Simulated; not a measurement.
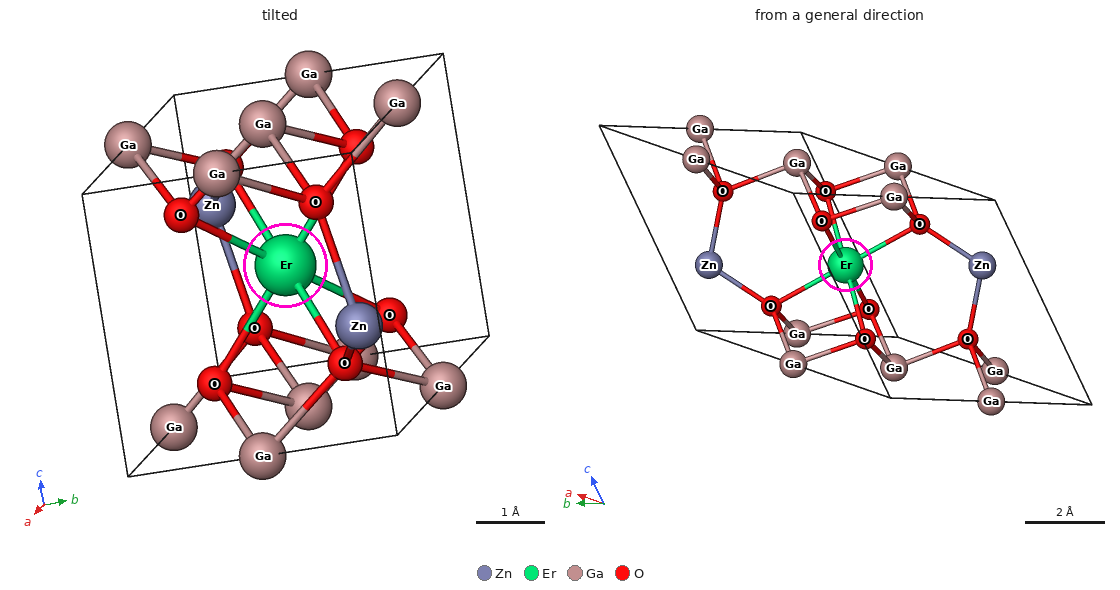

A ball-and-stick picture of a crystal structure, seen slightly off an axis and from a general direction. One supercell is framed, with atoms on its boundary repeated. The host is ZnGa$_{2}$O$_{4}$, in a cell of 14 sites, and the cell carries a charge of -1. A ring marks the defect's site.

> How does this supercell depart from the perfect host?

Erbium on a gallium site (a substitutional impurity). It is bonded to six O in a distorted octahedral arrangement at about 2.2 Å.

The atoms were relaxed in the host's cell with the program, DFT PBEsol+U, scalar-relativistic, plane waves, PAW.

Timing: the PBEsol+U relaxation behind this (14 atoms in its input) needed 11 s on 8 threads of Arm Neoverse V2, with a peak memory of 0.83 GiB. The machine was shared with other jobs. The program was a development build.
